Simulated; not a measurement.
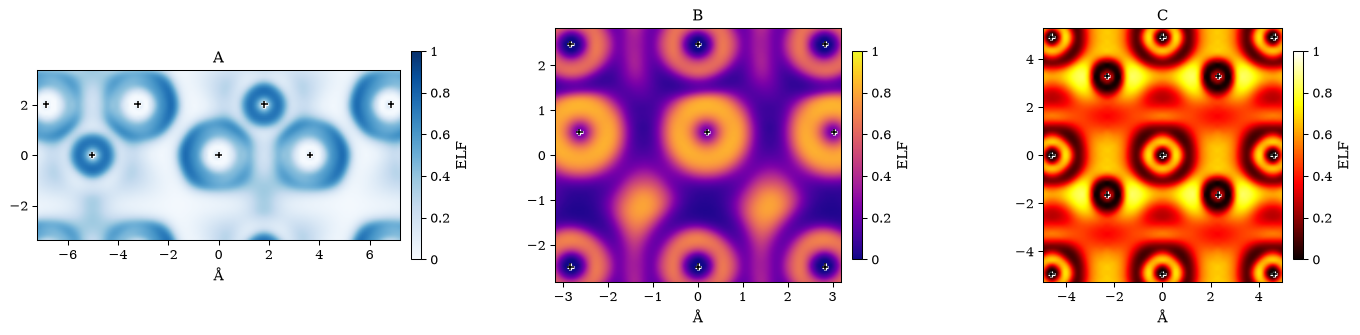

The ELF of 3 systems, each on a plane through atoms (crosses mark nuclei in the plane).

Theory: DFT PBEsol, scalar-relativistic, plane waves, PAW.

System 1: Te2Mo, the (110) plane of the conventional cell. Space group P6₃/mmc; computed without spin polarisation.

```
Te Mo
1.0
     3.49640    0.00000    0.00000
    -1.74820    3.02797    0.00000
     0.00000    0.00000   13.70084
Te Mo
4 2
Cartesian
  0.0000 2.0187 8.4581
  1.7482 1.0093 1.6077
  0.0000 2.0187 12.0932
  1.7482 1.0093 5.2428
  0.0000 2.0187 3.4252
  1.7482 1.0093 10.2756
```

System 2: TiAl, the (100) plane of the calculation cell. Space group P-6m2; a cell that goes back to a database of computed crystals (as listed there, or changed since), not necessarily the ambient phase; computed without spin polarisation.

System 3: TiO, the (11̄0) plane of the conventional cell. Space group P31m; a structure from a database of computed crystals, not necessarily the ambient phase; changed on purpose from its base cell (atom 3 (Ti) moved +0.200 A towards its neighbour atom 3 (Ti) at 2.836 A); not relaxed (largest force 1.8 eV/Å); computed without spin polarisation.

```
Ti O
1.0
     4.95844    0.00000    0.00000
    -2.47922    4.29413    0.00000
     0.00000    0.00000    2.83597
Ti O
3 3
Direct
  0.66667 0.33333 0.50000
  0.33333 0.66667 0.50000
  0.00000 0.00000 0.92948
  0.60529 0.60529 0.00000
  0.39471 0.00000 0.00000
  0.00000 0.39471 0.00000
```

Which map belongs to which system?

Answer. Panel A is system 1, Te2Mo: the plane holds Te and Mo. Te–Mo (2.72 Å): the ELF is about 0.55 at the midpoint. Panel B is system 3, TiO: the plane holds Ti and O. Ti–O (1.97 Å): the ELF peaks at about 0.85 in the valence shell of O, 0.6 Å from its nucleus, and is about 0.20 at the midpoint (no localised pair shows between them). Panel C is system 2, TiAl: the plane holds Ti and Al. Ti–Al (2.84 Å): the ELF is about 0.40 at the midpoint.

Run times: of two of the runs behind this (PBEsol single point; inputs of 6 atoms), the shorter took 58 s of wall time and the longer 65 s, on 1 to 2 threads of Arm Neoverse V1 or Arm Neoverse V2. Launch command of the longer: `dft run input.yaml --threads 1 --pin off --max-ram 2560MiB --backend cpu --events-out ev --progress --plain --runs-dir out`. The hosts were shared, so the times are rough. The program was a development build.
